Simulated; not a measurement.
## SnO2: geometry relaxation (part 2 of 2)

Continued. System: SnO2 (I-42d, 6 atoms in the cell). Method: DFT PBE, scalar-relativistic, plane waves, PAW, no spin polarisation; cutoff 420 eV, 8×8×8 k-mesh, Gaussian smearing of 0.02 eV. The structure was made by swapping elements on the sites of another compound; it need not be a known phase. It belongs to a series of runs on one base structure; here: Si -> Sn on all its sites, cell and atoms relaxed.

Output, continued
```
--- Forces (eV/Å), atoms counted from 1 ---
  atom   1  Sn    -0.00000000    -0.00000000    -0.00000000
  atom   2  Sn    -0.00000000     0.00000000     0.00000000
  atom   3  O     -0.00550569    -0.00000000    -0.00000000
  atom   4  O      0.00000000    -0.00550569     0.00000000
  atom   5  O      0.00000000     0.00550569    -0.00000000
  atom   6  O      0.00550569    -0.00000000     0.00000000
  max |Σ_I F_I| component: 7.29e-17 eV/Å
--- Stress (GPa, compression-positive) ---
        0.003876       0.000000       0.000000
        0.000000       0.003876      -0.000000
        0.000000      -0.000000      -0.043857
  P = ⅓ Tr σ = -0.0120 GPa (-0.120 kbar)
--- Band table (eV; the first three rows and the last of 59) ---
  k-point 0: bands = ["-19.2587", "-19.1438", "-19.1438", "-18.6430", "-18.6040", "-18.6040", "-18.4960", "-18.4674", "-18.4587", "-18.4000", "-16.1585", "-14.3173", "-14.3173", "-13.9746", "-6.0565", "-2.5885", "-2.5885", "-1.8426", "-1.1747", "-0.5091", "0.4229", "0.4994", "0.4994", "0.5450", "0.5450", "0.7226", "3.0580", "8.0207", "8.0956", "9.4697", "10.0876", "10.0876"]
  k-point 1: bands = ["-19.2551", "-19.1490", "-19.1292", "-18.6449", "-18.6337", "-18.6059", "-18.4938", "-18.4631", "-18.4560", "-18.4014", "-16.0874", "-14.3930", "-14.3094", "-13.9929", "-5.9534", "-2.8473", "-2.5030", "-1.8026", "-1.0216", "-0.5612", "0.3979", "0.4018", "0.5013", "0.5417", "0.5789", "0.7016", "3.2938", "7.7206", "8.1729", "9.0854", "9.9534", "10.0243"]
  k-point 2: bands = ["-19.2443", "-19.1635", "-19.0862", "-18.7210", "-18.6347", "-18.6104", "-18.4876", "-18.4550", "-18.4522", "-18.4060", "-15.8886", "-14.6033", "-14.2847", "-14.0427", "-5.6584", "-3.3925", "-2.2721", "-1.7515", "-0.7392", "-0.6748", "0.1669", "0.3228", "0.5116", "0.5435", "0.6470", "0.6808", "3.8753", "7.0447", "8.3573", "8.5801", "9.7178", "9.8871"]
  k-point 58: bands = ["-19.1496", "-19.1496", "-19.0072", "-19.0072", "-18.5880", "-18.5880", "-18.4753", "-18.4753", "-18.4361", "-18.4361", "-15.1067", "-15.1067", "-14.3633", "-14.3633", "-4.3538", "-4.3538", "-1.9913", "-1.9913", "-0.4120", "-0.4120", "-0.1668", "-0.1668", "0.2360", "0.2360", "0.7470", "0.7470", "5.7588", "5.7588", "7.9352", "7.9352", "8.9587", "8.9587"]
--- Relaxed structure (3 steps of the walk, 3 accepted, 1 SCFs on fresh bases) ---
  F+E_penalty+E_count = -14316.02943150 eV   max|allowed force component| = 5.506e-3 eV/Å   (the final SCF, on the basis selected at the relaxed cell)
  cell:  # Å, volume = 138.5854 Å³
    - [-2.908987229265277, 2.908987229265277, 4.094246529189424]
    - [2.908987229265277, -2.908987229265277, 4.094246529189424]
    - [2.908987229265277, 2.908987229265277, -4.094246529189424]
  atoms:
    - { symbol: Sn, position: [4.9914837438569497e-20, 2.4957418719284643e-20, 7.487225615785414e-20] }
    - { symbol: Sn, position: [0.7499999999999999, 0.25000000000000006, 0.49999999999999994] }
    - { symbol: O, position: [0.375, 0.2696389052348037, 0.3946389052348037] }
    - { symbol: O, position: [1.0196389052348038, 0.625, 0.8946389052348037] }
    - { symbol: O, position: [0.7303610947651962, 0.12500000000000008, 0.1053610947651962] }
    - { symbol: O, position: [0.875, -0.01963890523480366, 0.6053610947651963] }
```

Trajectory as extended XYZ (Å, eV, eV/Å), 4 frames, from step=1 to step=4
```
6
Lattice="-2.8961 2.8961 4.1000 2.8961 -2.8961 4.1000 2.8961 2.8961 -4.1000" Properties=species:S:1:pos:R:3:forces:R:3 step=1 energy=-14316.02857 pressure_GPa=0.12
Sn    0.0000    0.0000    0.0000    0.0000   0.0000   0.0000
Sn    0.0000    2.8961    2.0500    0.0000   0.0000   0.0000
O     0.8500    1.4481    1.0250   -0.0042   0.0000   0.0000
O     1.4481    3.7461    3.0750    0.0000  -0.0042   0.0000
O    -1.4481    2.0461    3.0750    0.0000   0.0042   0.0000
O    -0.8500    4.3442    1.0250    0.0042   0.0000   0.0000
6
Lattice="-2.9026 2.9026 4.0992 2.9026 -2.9026 4.0992 2.9026 2.9026 -4.0992" Properties=species:S:1:pos:R:3:forces:R:3 step=2 energy=-14316.02751 pressure_GPa=-0.01
Sn    0.0000    0.0000    0.0000    0.0000   0.0000   0.0000
Sn    0.0000    2.9026    2.0496    0.0000   0.0000   0.0000
O     0.8459    1.4513    1.0248   -0.0104   0.0000   0.0000
O     1.4513    3.7486    3.0744    0.0000  -0.0104   0.0000
O    -1.4513    2.0567    3.0744    0.0000   0.0104   0.0000
O    -0.8459    4.3540    1.0248    0.0104   0.0000   0.0000
6
Lattice="-2.9090 2.9090 4.0942 2.9090 -2.9090 4.0942 2.9090 2.9090 -4.0942" Properties=species:S:1:pos:R:3:forces:R:3 step=3 energy=-14316.02659 pressure_GPa=-0.04
Sn    0.0000    0.0000    0.0000    0.0000   0.0000   0.0000
Sn    0.0000    2.9090    2.0471    0.0000   0.0000   0.0000
O     0.8415    1.4545    1.0236   -0.0053   0.0000   0.0000
O     1.4545    3.7505    3.0707    0.0000  -0.0053   0.0000
O    -1.4545    2.0675    3.0707    0.0000   0.0053   0.0000
O    -0.8415    4.3635    1.0236    0.0053   0.0000   0.0000
6
Lattice="-2.9090 2.9090 4.0942 2.9090 -2.9090 4.0942 2.9090 2.9090 -4.0942" Properties=species:S:1:pos:R:3:forces:R:3 step=4 energy=-14316.02943 pressure_GPa=-0.01
Sn    0.0000    0.0000    0.0000    0.0000   0.0000   0.0000
Sn    0.0000    2.9090    2.0471    0.0000   0.0000   0.0000
O     0.8415    1.4545    1.0236   -0.0055   0.0000   0.0000
O     1.4545    3.7505    3.0707    0.0000  -0.0055   0.0000
O    -1.4545    2.0675    3.0707    0.0000   0.0055   0.0000
O    -0.8415    4.3635    1.0236    0.0055   0.0000   0.0000
```

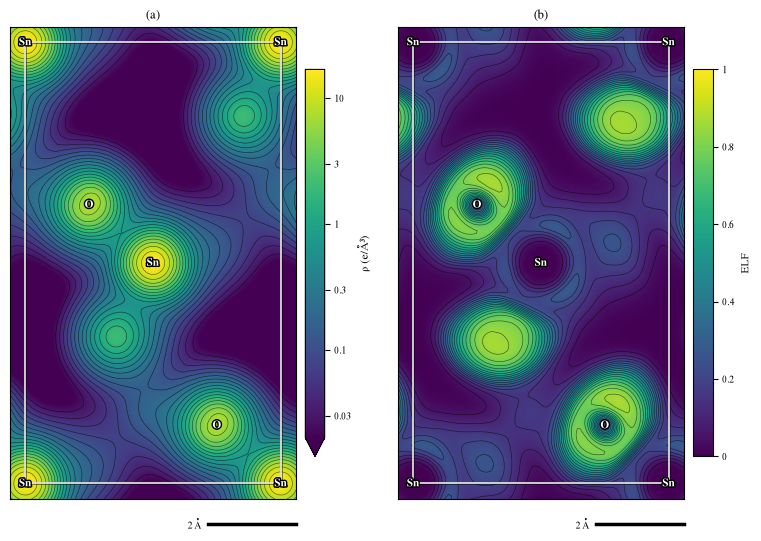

**Figure 1.** (a) valence electron density; (b) ELF on the (011) plane of the conventional cell. Atoms in the plane: Sn and O. Sn–O (1.97 Å): ρ at the midpoint is about 0.81 e/Å³; the ELF is about 0.25 at the midpoint. Away from the nuclei the density in this plane falls to 0.002 e/Å³ at its lowest. The fields are those of the smooth PAW valence density.

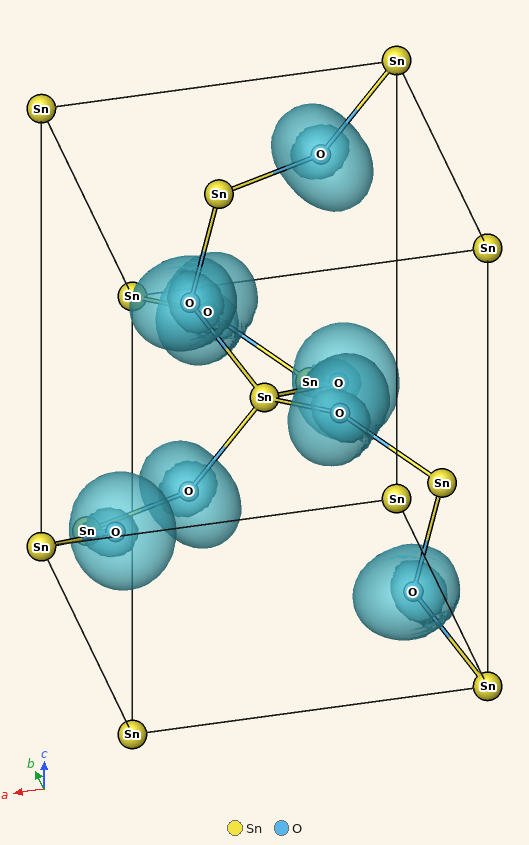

**Figure 2.** Isosurface of the electron localisation function at 0.75 (cyan), seen at an oblique angle. Core shells and regions of very low density are left out. Sticks mark near contacts. The outline is the cell set on symmetry axes. Values along some short contacts: Sn–O (1.97 Å): the ELF is about 0.25 at the midpoint.

This output came from the following input.

The input
```yaml
crystal:
  lattice:
    - [-2.896138645, 2.896138645, 4.1000439941]
    - [2.896138645, -2.896138645, 4.1000439941]
    - [2.896138645, 2.896138645, -4.1000439941]
  atoms:
    - { symbol: Sn, position: [0.0, 0.0, 0.0] }
    - { symbol: Sn, position: [0.75, 0.25, 0.5] }
    - { symbol: O, position: [0.375, 0.2717455007, 0.3967455007] }
    - { symbol: O, position: [1.0217455007, 0.625, 0.8967455007] }
    - { symbol: O, position: [0.7282544993, 0.125, 0.1032544993] }
    - { symbol: O, position: [0.875, -0.0217455007, 0.6032544993] }
basis:
  ecutwfc: 420
kpoints:
  mp_grid: { grid: [8, 8, 8] }
hamiltonian:
  xc: pbe
scf:
  occupations: { method: gaussian, width: 0.02 }
output:
  forces: true
  stress: true
  eigenvalues: true
  write_density: true
  write_potential: true
  elf: true
  volumetric_format: npy
relax:
  adjacent_minimum: "off"
  f_tol: 0.01
  max_steps: 60
  cell: { stress_tol: 0.1 }
```

Command:
```bash
dft run input.yaml --threads 1 --pin off --max-ram 2560MiB --backend cpu --events-out ev --progress --plain --runs-dir out
```

Key numbers

- outcome: converged
- space group (tolerance 0.01 Å): I-42d (122)
- electrons treated: 52
- free energy: −14316.0294 eV
- Fermi energy: 1.907 eV
- gap on the k-point mesh: 2.30 eV
- pressure: −0.01 GPa
- final volume: 138.59 Å³
- largest force (length of the vector) at the end: 0.006 eV/Å
- final cell: a = 5.804 Å, b = 5.804 Å, c = 5.804 Å, α = 119.84°, β = 119.84°, γ = 90.27°
- hardware: 1 thread of Arm Neoverse V1, 24 GiB of memory available, shared host
- wall time: 1.9 min
- peak memory: 0.48 GiB
